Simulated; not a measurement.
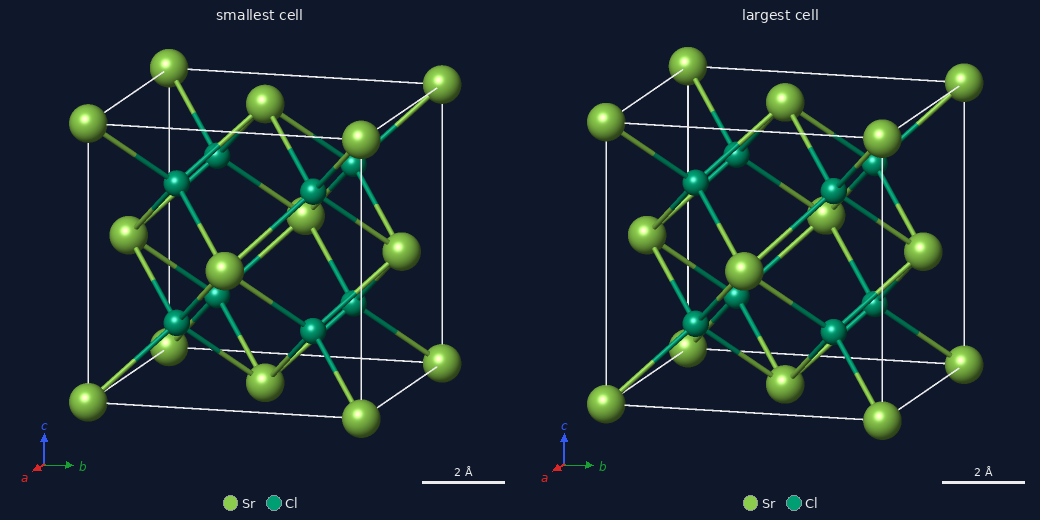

SrCl₂, fluorite (CaF₂ type), space group Fm-3m (No. 225), relaxed (cell and atoms, zero pressure) with four choices of dispersion term on top of PBE; the smallest and the largest of the relaxed conventional cells are drawn to one scale (sticks follow a distance rule). The start was a structure as deposited in the Crystallography Open Database.

Alike in all runs: unnamed code; functional PBE; potentials built-in PAW; cutoff 420 eV; k mesh 7 × 7 × 7 on the run's cell of 3 atoms; occupations fermi-dirac, width 0.05 eV; no spin polarisation; no spin-orbit coupling.

```tsv
level	volume (Å³/atom)	a (Å)	gap (eV)
D3(BJ)-ATM	28.15	6.964	5.40
D3(BJ)	28.07	6.957	5.41
D4	28.20	6.969	5.39
none	?	?	?
```

Fill in the row of none.

Volume 29.06 Å³/atom; a 7.038 Å; gap 5.27 eV. That is the largest volume of all.

Order the levels by the relaxed volume, smallest first.

D3(BJ) (28.07 Å³/atom), D3(BJ)-ATM (28.15 Å³/atom), D4 (28.20 Å³/atom), none (29.06 Å³/atom). Rows within a few tenths of a per cent can't be told apart.

Gaps are the least found on the k-mesh, which misses some points of high symmetry; where the band edges lie there, the true gap is smaller, at times by an eV.

Caveat: the plane-wave basis is chosen anew once the cell has moved, so the energies of steps on either side of that aren't comparable; semilocal functionals give gaps below the measured ones.

Time and hardware: 4 timed runs behind this (inputs of 3 atoms) took 3 to 3.2 s of wall time each, on 2 threads of Arm Neoverse V2. Among them: PBE+D3(BJ) cell relaxation, 3 s; PBE+D4 cell relaxation, 3.1 s; PBE cell relaxation, 3.2 s. This isn't a like-for-like benchmark. The hosts were shared with other jobs. The program was a development build.
